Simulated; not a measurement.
```yaml
crystal:
  lattice:
    - [-1.40015, 1.40015, 1.40015]
    - [-2.80030, -2.80030, 0.00000]
    - [1.40015, -1.40015, 1.40015]
  atoms:
    - { symbol: Ni, position: [0.70985, 0.75000, 0.64874] }
    - { symbol: Ni, position: [0.29015, 0.25000, 0.35126] }
```

Space group P2₁/m; a point of a scan over the structure, not its minimum; a cell that goes back to a database of computed crystals (as listed there, or changed since), not necessarily the ambient phase; not relaxed (largest force 1.4 eV/Å); computed pressure about 6 GPa in this cell; the SCF solution may not be the lowest one; PAW files of the earlier set (soft_1); spin-polarised.

These are results of an electronic-structure code, DFT PBE, scalar-relativistic, plane waves, PAW, not measurements.

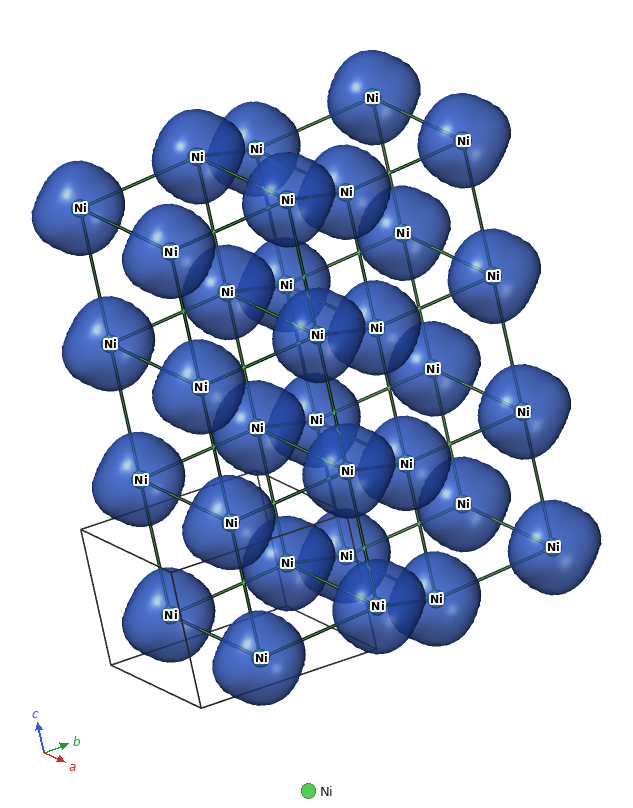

Ni. Isosurfaces of the magnetisation density (up minus down) at +0.04 (blue) and −0.04 e/Å³ (red), seen at an oblique angle. Sticks mark near contacts.

In a PAW calculation such maps are meaningful between the atoms, not at the nuclei.

Describe the spin distribution.

The largest spin moments sit on Ni: +0.6 μB (×2) in one cell of 2 atoms: parallel moments (a ferromagnetic arrangement) in this solution. The cell of the calculation (2 atoms) carries 1.2 μB of net spin moment. Only one sign reaches the isovalue.

Run time: the PBE single point behind this (2 atoms in its input) took 1.8 min of wall time on 2 threads of Arm Neoverse V1, with a peak memory of 1.5 GiB. The command was `dft run input.yaml --threads 2 --pin off --max-ram 4096MiB --backend cpu --events-out ev --progress --plain --runs-dir out`. The host was shared, and the program was a development build.
